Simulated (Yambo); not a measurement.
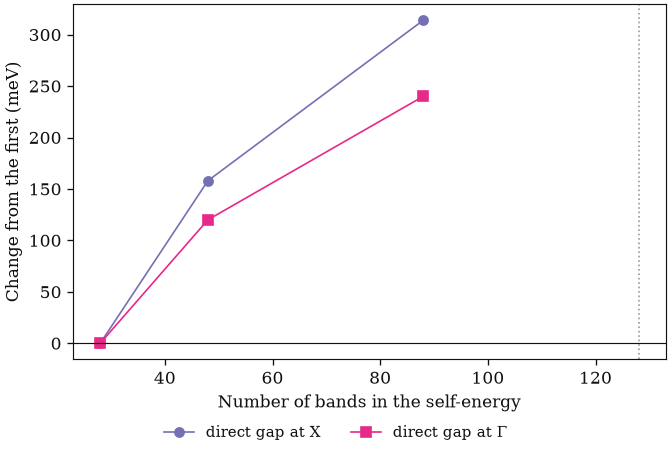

G0W0 gaps of rocksalt BaO, space group Fm-3m, 2 atoms in the primitive cell (cubic a = 5.500 Å) as the number of bands in the self-energy is raised, all else fixed. Method: LDA, PseudoDojo 0.4.1 SR LDA standard, no spin polarisation, no spin-orbit coupling, 4×4×4 k mesh, 1143 eV cutoff, fixed occupations (Yambo 5.3.0).

```csv
number of bands in the self-energy,direct gap at X (eV),direct gap at Γ (eV)
28,2.847,5.024
48,3.005,5.144
88,3.161,5.264
```

Question: Estimate the values at 128 (dotted line), and the limit.

Answer: Lines in 1/N (N being the number of bands in the self-energy) through the last three points give 3.192 eV for the direct gap at X and 5.288 eV for the direct gap at Γ. The run gives 3.232 and 5.321 eV. The same form through the last three runs, this one included, points to 3.36 and 5.42 eV in the limit of this setting, but the form missed the last run by 0.04 eV, so that limit is no better.

The k mesh is coarse (spacing up to 0.49 Å⁻¹), so the values aren't converged. This release of the barium file is off. Spin-orbit coupling is left out, which matters for Ba. The settings that aren't varied aren't converged either.

Run times: 4 timed runs behind this (inputs of 2 atoms) needed 42 s to 2.8 min of wall time each, on one thread of Intel Xeon Platinum 8259CL (Skylake/Cascade Lake). The hosts were shared with other jobs, which can slow a run. The ground-state runs before Yambo's aren't counted.
